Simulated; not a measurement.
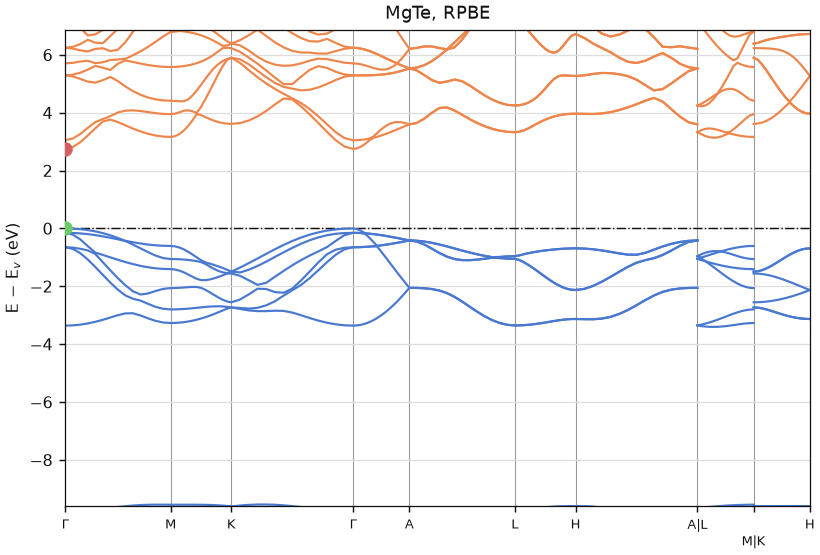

Describe the figure.

Band structure of wurtzite MgTe, space group P6_3mc, 4 atoms in the cell (a = 4.520 Å, c = 7.330 Å (hexagonal axes)). Level of theory: RPBE, built-in PAW, no spin polarisation, no spin-orbit coupling, 7×7×4 k mesh, 420 eV cutoff. Energies are counted from the top of the valence band.

The material is gapped. The gap along this path is 2.75 eV and direct: both edges lie at Γ. The top valence level at Γ is a single band, not degenerate (spin aside). The next level lies only 0.15 eV lower. The top valence band spans 1.5 eV and the lowest conduction band 1.8 eV. The direct gaps are 5.11 eV at K, 3.77 eV at M and 4.01 eV at A.

Spin-orbit coupling is left out, which matters for Te. The PAW data sets were made with another functional. LDA, GGA and most meta-GGA functionals understate gaps. The cell is at 4 GPa in this functional.

Run time: a run of the RPBE band structure behind this (4 atoms in its input) took 23 s (wall time) on one thread of Intel Xeon at 2.3 GHz, with a peak memory of 0.56 GiB. The host was shared with other jobs. The program was a development build.
